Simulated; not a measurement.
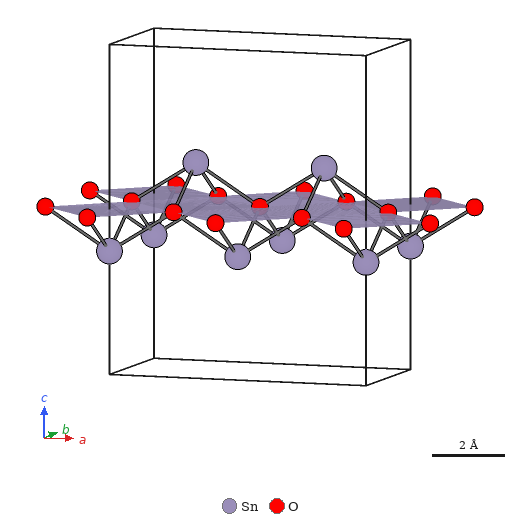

Figure 1. The structure as given in the input (polyhedral view of the 2 × 1 repeat of the cell, with the vacuum cut short, seen slightly off an axis; polyhedra are completed across the faces of the cell). An atom can appear more than once, as a periodic image.

Single-point calculation, with input and output: SnO

System: SnO (slab, 4 atoms in the cell).
Method: DFT PBE+D3(BJ), scalar-relativistic, plane waves, PAW, PAW set soft_1, no spin polarisation.

The structure derives from an entry of the Crystallography Open Database.

Input:
```yaml
crystal:
  lattice:
    - [3.8201527101, 0.0002954416, 0.0]
    - [-0.0003145269, 3.8201527086, 0.0]
    - [0.0, 0.0, 19.0130375887]
  atoms:
    - { symbol: Sn, position: [0.9999452874, 0.9999452874, 0.210381954] }
    - { symbol: O, position: [0.9999461031, 0.4999461031, 0.2725245122] }
    - { symbol: O, position: [0.4999461031, 0.9999461031, 0.2725245122] }
    - { symbol: Sn, position: [0.4999452874, 0.4999452874, 0.3346670704] }
basis:
  ecutwfc: 420
kpoints:
  mp_grid: { grid: [7, 7, 1] }
hamiltonian:
  xc: pbe
  pseudopotentials: { kind: paw, paw: { folder: soft_1 } }
  dispersion: d3bj
scf:
  occupations: { method: gaussian, width: 0.05 }
output:
  forces: true
  eigenvalues: true
efield:
  axis: 3
  dipole_correction: true
  ramp_width: 0.04
```

Run as:
```bash
dft run input.yaml --threads 1 --pin off --max-ram 3072MiB --backend cpu --events-out ev --progress --plain --runs-dir out
```

Output:
```
Warning: the atoms were moved onto the symmetric positions of the space group found under crystal.symmetry.tolerance 1.0e-5 (fractional; no operation is sought that the atoms, as they stand in a round, miss by more than twice it, and no atom is moved by as much as it), and the run uses the moved positions. Before a round's move an operation carried an atom to 4.41e-6 Å from where it should land, the largest such distance. Atom 0 (counting from 0) moved farthest, by 2.20e-6 Å; the longest move in fractions of the cell, of whichever atom, is 0.05 of the tolerance, in 1 round. To run the atoms as typed, lower crystal.symmetry.tolerance until the operations that they miss are no longer found, or set crystal.symmetry.detect: false (a key that needs symmetry detection or time reversal refuses this as the deck is read). The positions used, in the order of the run's atom list: position: [0.99994569525, 0.99994569525, 0.210381954]; position: [0.99994569525, 0.49994569525, 0.2725245122]; position: [0.49994569525, 0.99994569525, 0.2725245122]; position: [0.49994569525, 0.49994569525, 0.3346670704]; The lattice was moved too: crystal.lattice misses the space group found at crystal.symmetry.tolerance 1.0e-5 in a digit that the deck types, which is why this is a warning: making the lattice exact moves one of its numbers by a whole unit of that number's last typed decimal, or more. The operation that it misses by the most changes a squared length by the fraction 9.99e-6. The run uses the lattice that is a stretch of the typed one, with no rotation, onto the one that keeps every operation to a double's rounding (on a very oblique basis the stretch itself rounds by more); the deck's lattice vector that moved farthest moved by 9.54e-6 Å. To run the lattice as typed, set crystal.symmetry.detect: false, as for the atoms. crystal.lattice made exact, in Å and degrees: [[3.8201527093619183, 0.00030498425000095153, 0.0], [-0.00030498425000095153, 3.8201527093619188, 0.0], [0.0, 0.0, 19.0130375887]]. Pasted over the deck's crystal.lattice, beside positions in fractional coordinates, it runs the same cell (given as lengths and angles, that cell in the form's own orientation, a rigid turn of the misfit's size from the one run here, for which a checkpoint.post_process_only pass over this run's state can be refused: where this run relaxes nothing, give such a pass this deck's own crystal.lattice, as typed; behind a relaxation, as crystal.lattice, the state's own cell, identity.cell in its checkpoint.json), and a matrix so pasted ends this notice, except on a very skew basis of the lattice, where the rounding of the pasted numbers themselves can read as a misfit: the cell is then moved again, and that move is told again. The lattice as run is in this notice's lattice.as_run_ang field (Run.prep()["deck_notices"] in Python, the deck_notice line of an events file, deck_notices of dft run --dry-run=json, or deck_notices in record.json in the deck's checkpoint.write directory).
Engine: dft, aarch64-unknown-linux-gnu
Pseudopotentials: kind: paw
Pseudopotential: Sn, paw, valence charge 14, recommended cutoff 420 eV (normal), [file]
Pseudopotential: O, paw, valence charge 6, recommended cutoff 420 eV (normal), [file]
Functional definition: PBE
  parameter kappa = 0.804
  parameter beta = 0.06672455060314922
  exchange = pbe_x(kappa = kappa, mu = beta*pi^2/3)
  correlation = pbe_c(beta = beta)
Crystal: 4 atoms, lattice volume = 277.468 Å³
Basis set: ecut = 420 eV, 5415 PW (Γ), exchange–correlation on 54×54×256 points (8 copies of the dense FFT grid, shifted against one another)
Bands: 24, of which v1, the nominal top of the filled ones, is band 20 counted from 1 (19 counted from 0)
Symmetry: 8 space group operations
k-points: 10 of 49
Non-local potential: Sn, projectors of the file, l = 0: 2, l = 1: 2, l = 2: 2, l = 3: 1
Non-local potential: O, projectors of the file, l = 0: 2, l = 1: 2, l = 2: 1
PAW form: soft (Blöchl's): semilocal exchange-correlation on the pseudo side does not see the compensation charge
PAW one-centre angular grid: Sn, 590 points (default); XC on 64 Gauss nodes
PAW one-centre angular grid: O, 110 points (default); XC on 64 Gauss nodes
Initial density: superposition of atomic densities (neutral atoms: chi_scale 0, normalization atom)
Initial wavefunctions: pseudopotential atomic-orbital guess
Functional: x = pbe(κ = 0.804, μ = 0.2195149727645171), c = pbe(β = 0.06672455060314922)
SCF iter   1: F=—  HF=-13188.067171 eV  |F-HF|=—  |Δ(HF+E_count)|=         —  Δρ=7.09e-2  dr2=1.66e1  ethr=3.10e-3  p=0.000 e·Å  D=1.04e-6 V/Å  ΔV_dip=-0.00 eV  dr2_dipole=3.91e-9  V_vac-E_F(+/−)=5.59/5.59 eV  ⟨swp⟩=7.3  Hψ=1185  notcnv=0
efield: sawtooth ramp at fractional position 0.7525 (placed from the atoms, in the widest stretch of the axis that holds none; the zero of the levels goes with the place), width 0.0400; the density the first Hamiltonian is built on has a dipole p = 0.000 e·Å; the dipole correction subtracts the counter field D = 1.04e-6 V/Å, which shifts the + side's vacuum level by -0.00 eV against the − side's; the planar-averaged density in the ramp window peaks in size at 2.0e-6 e/Å³
preconditioner: auto → Resta (q_TF=auto, 1.976 Å⁻¹)  ε∞=1.6  [insulator: Δε(μ)=3.856 eV  Ē_g=18.173 eV  σ=0.050 eV  W_gap=1.00  n_scr=38 (ndim 8)  ℏωp=14.1 eV  f_vac=0.659  D(μ)=0.00/eV (n_scr^D=0)  ε∞_Penn≈1.6  vacuum switching on, ρ_ref=2.4e-2 e/Å³]
SCF iter   2: F=—  HF=-13185.681828 eV  |F-HF|=—  |Δ(HF+E_count)|=    2.39e0  Δρ=6.08e-2  dr2=8.87e0  ethr=3.10e-3  p=0.000 e·Å  D=2.27e-5 V/Å  ΔV_dip=-0.00 eV  dr2_dipole=7.29e-9  V_vac-E_F(+/−)=2.78/2.78 eV  ⟨swp⟩=4.9  Hψ=742  notcnv=0
SCF iter   3: F=—  HF=-13184.038835 eV  |F-HF|=—  |Δ(HF+E_count)|=    1.64e0  Δρ=1.10e-2  dr2=3.51e-1  ethr=3.10e-3  p=0.000 e·Å  D=5.97e-6 V/Å  ΔV_dip=-0.00 eV  dr2_dipole=7.10e-10  V_vac-E_F(+/−)=4.18/4.18 eV  ⟨swp⟩=4.3  Hψ=678  notcnv=0
SCF iter   4: F=—  HF=-13184.006739 eV  |F-HF|=—  |Δ(HF+E_count)|=   3.21e-2  Δρ=4.72e-3  dr2=1.13e-1  ethr=8.78e-4  p=0.000 e·Å  D=3.33e-5 V/Å  ΔV_dip=-0.00 eV  dr2_dipole=1.87e-8  V_vac-E_F(+/−)=3.62/3.62 eV  ⟨swp⟩=2.4  Hψ=406  notcnv=0
SCF iter   5: F=—  HF=-13183.987303 eV  |F-HF|=—  |Δ(HF+E_count)|=   1.94e-2  Δρ=1.86e-3  dr2=1.73e-2  ethr=2.82e-4  p=-0.000 e·Å  D=-1.64e-5 V/Å  ΔV_dip=0.00 eV  dr2_dipole=5.02e-9  V_vac-E_F(+/−)=3.77/3.77 eV  ⟨swp⟩=2.8  Hψ=326  notcnv=0
SCF iter   6: F=—  HF=-13183.984678 eV  |F-HF|=—  |Δ(HF+E_count)|=   2.62e-3  Δρ=8.13e-4  dr2=2.89e-3  ethr=4.33e-5  p=0.000 e·Å  D=1.02e-4 V/Å  ΔV_dip=-0.00 eV  dr2_dipole=1.78e-7  V_vac-E_F(+/−)=3.90/3.90 eV  ⟨swp⟩=2.4  Hψ=367  notcnv=0
SCF iter   7: F=—  HF=-13183.984171 eV  |F-HF|=—  |Δ(HF+E_count)|=   5.08e-4  Δρ=3.49e-4  dr2=5.68e-4  ethr=7.23e-6  p=-0.000 e·Å  D=-6.50e-5 V/Å  ΔV_dip=0.00 eV  dr2_dipole=7.51e-8  V_vac-E_F(+/−)=3.89/3.88 eV  ⟨swp⟩=2.0  Hψ=316  notcnv=0
SCF iter   8: F=—  HF=-13183.984053 eV  |F-HF|=—  |Δ(HF+E_count)|=   1.18e-4  Δρ=6.44e-5  dr2=2.05e-5  ethr=1.42e-6  p=0.000 e·Å  D=1.18e-4 V/Å  ΔV_dip=-0.00 eV  dr2_dipole=2.45e-7  V_vac-E_F(+/−)=3.87/3.88 eV  ⟨swp⟩=2.0  Hψ=303  notcnv=0
SCF iter   9: F=—  HF=-13183.983887 eV  |F-HF|=—  |Δ(HF+E_count)|=   1.66e-4  Δρ=1.12e-5  dr2=1.79e-6  ethr=5.13e-8  p=-0.000 e·Å  D=-1.68e-4 V/Å  ΔV_dip=0.00 eV  dr2_dipole=5.16e-7  V_vac-E_F(+/−)=3.87/3.87 eV  ⟨swp⟩=2.7  Hψ=388  notcnv=0
SCF iter  10: F=-13183.983886 eV  HF=-13183.983886 eV  |F-HF|=2.76e-8  |Δ(HF+E_count)|=   3.81e-7  Δρ=3.22e-6  dr2=3.88e-8  ethr=2.50e-10  p=-0.000 e·Å  D=-2.61e-6 V/Å  ΔV_dip=0.00 eV  dr2_dipole=2.31e-10  V_vac-E_F(+/−)=3.87/3.87 eV  ⟨swp⟩=7.4  Hψ=1506  notcnv=0
SCF 1 converged in 10 iterations: F = -13183.983886 eV  dr2 = 3.88e-8
  greatest PAW one-centre occupation: 0.993 electrons in one spin orbital (limit 2), on the Sn atom at site 0 (counted from 0), in its partial waves of l = 2
```

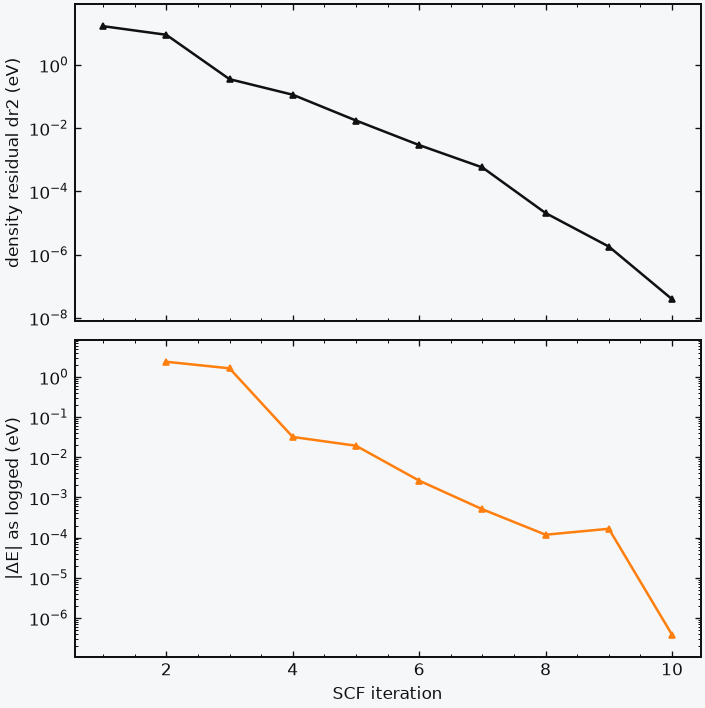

Figure 2. Convergence of the self-consistent field: density residual dr2 and size of the energy change against the SCF iteration. The residual falls at every step.

```
SCF converged after 10 iterations
Free energy (F): -13183.983886 eV
Harris-Foulkes:  -13183.983886 eV  (|F-HF|=2.76e-8)
Internal energy: -13183.983886 eV  (E = F + TS)
E sigma→0 (E₀):  -13183.983886 eV
Fermi energy:    -0.270515 eV
Dipole field:    D = 0.000015 V/Å  (p = 0.000023 e·Å, saw-weighted, corrected)
Work function:   Φ+ = 3.8718 eV   Φ− = 3.8721 eV
Levels:          The Fermi level and band energies are counted from a zero that moves with the ramp; work functions are not
--- Per-component energies (eV) ---
  E_band       = -597.479359
  E_kinetic    = 670.834741
  E_local      = -23065.346043  (includes V_loc(G=0)·N_el)
  E_nonlocal   = 394.991615
  E_hartree    = 11237.630806
  E_xc         = -393.972910
  E_vxc        = -341.600371  (∫ρ·V_xc dr)
  E_paw        = -9063.102828  (= ΣΔE_a)
  E_vpaw       = -731.623429  (= ΣTr[D̂ρ^β])
  E_aug_tail   = 0.002094  (compensation charges beyond the density's cutoff)
  E_efield     = 0.000000  (sawtooth field / dipole correction)
  E_vefield    = 0.000000  (∫n·V_field dr)
  E_ewald      = 7035.528171
  E_disp       = -0.549532  (pairwise vdW)
  E_smearing   = -0.000000  (= −TS)
  E_closure    = -0.000000  (closes the sum)
  Σ components = -13183.983886   (vs F -13183.983886, Δ=0.00e0)
--- Forces (eV/Å), atoms counted from 1 ---
  atom   1  Sn     0.00000000    -0.00000000     0.00014555
  atom   2  O      0.00000000     0.00000000    -0.00003748
  atom   3  O      0.00000000    -0.00000000    -0.00003748
  atom   4  Sn     0.00000000     0.00000000    -0.00008536
  max |Σ_I F_I| component: 1.48e-5 eV/Å
--- Band table (eV; the first three rows and the last of 10) ---
  k-point 0: bands = ["-22.3750", "-22.0157", "-21.9720", "-21.9720", "-21.9626", "-21.9302", "-21.9255", "-21.8965", "-21.8903", "-21.8903", "-20.4405", "-17.9413", "-8.6886", "-6.4396", "-6.4396", "-5.5075", "-3.8592", "-3.4530", "-3.4530", "-1.8494", "1.3255", "1.4159", "3.4515", "3.5308"]
  k-point 1: bands = ["-22.3656", "-22.0157", "-21.9747", "-21.9714", "-21.9668", "-21.9563", "-21.9274", "-21.9191", "-21.8909", "-21.8820", "-20.2784", "-18.0367", "-8.6388", "-6.4343", "-6.3128", "-5.7714", "-4.0799", "-3.6300", "-3.4099", "-1.8242", "1.7807", "1.8071", "3.0219", "3.7158"]
  k-point 2: bands = ["-22.3395", "-22.1075", "-21.9806", "-21.9759", "-21.9710", "-21.9681", "-21.9199", "-21.9022", "-21.8937", "-21.8781", "-19.8675", "-18.3238", "-8.4685", "-6.5385", "-6.2708", "-5.9486", "-4.4852", "-4.1044", "-3.1993", "-1.8238", "1.9968", "2.2625", "2.7752", "3.4101"]
  k-point 9: bands = ["-22.3098", "-22.2955", "-21.9822", "-21.9816", "-21.9497", "-21.9488", "-21.8865", "-21.8836", "-21.8704", "-21.8689", "-18.8910", "-18.7612", "-9.1956", "-9.0632", "-5.8006", "-5.5726", "-3.0669", "-2.8348", "-2.5697", "-2.3536", "1.2669", "1.5278", "3.3201", "3.4672"]
```

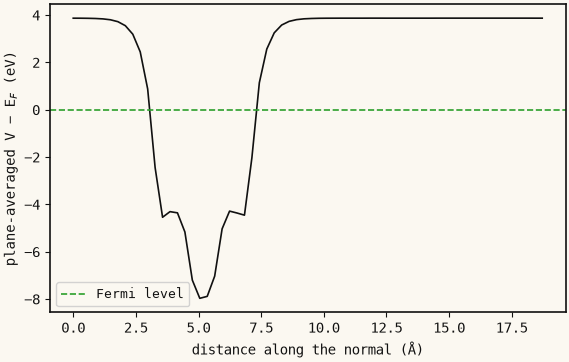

Figure 3. Plane average of the electrostatic potential energy of an electron across the cell, from the Fermi level. The vacuum level lies 3.87 eV above the Fermi level.

Results in brief:

- outcome: converged
- electrons treated: 40
- free energy: −13183.9839 eV
- vacuum level above the Fermi level, top face: 3.87 eV
- vacuum level above the Fermi level, bottom face: 3.87 eV
- Fermi energy: −0.271 eV
- gap on the k-point mesh: 3.07 eV
- vacuum level above the Fermi level (upper face): 3.87 eV
- largest force (length of the vector): under 0.001 eV/Å
- hardware: 1 thread of Arm Neoverse V2, 24 GiB of memory available, shared host
- wall time: 8.9 s
- peak memory: 0.38 GiB

Notes:

The program warns: the structure was made exactly symmetric.
